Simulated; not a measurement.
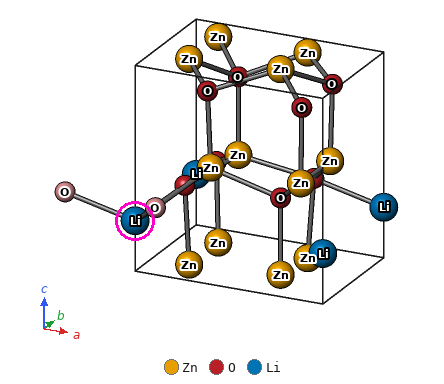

A ball-and-stick rendering, viewed slightly off an axis. Lines trace the edges of the conventional unit cell. The neighbours of the ringed atom that lie outside the box are added in fainter colours.

The cell is given by a = 6.559 Å, b = 6.559 Å, c = 5.293 Å, α = 90.00°, β = 90.00°, γ = 120.00°.

The composition is LiZn$_{8}$O$_{8}$.

**State the space group and its number.**

P3m1 (No. 156).

**What sits at the ringed site, and what is around it?**

It is the only lithium atom in the cell, bonded to three O in a trigonal pyramidal arrangement at about 1.9 Å.

**What are the neighbours of Zn?**

Each Zn has four O in a distorted tetrahedral arrangement at about 1.9 to 2.1 Å.

**What kind of network do the bonds form?**

The bonds build a three-dimensional framework.

It derives from a structure listed in the Materials Project, repeated into a supercell with a point defect put in. The atoms were relaxed in a fixed cell with DFT PBE, scalar-relativistic, plane waves, PAW.

The PBE relaxation behind this (17 atoms in its input) took 12 s of wall time on 4 threads of Intel Xeon 6975P-C (Granite Rapids), with a peak memory of 0.82 GiB. The host was shared, and the program was a development build.
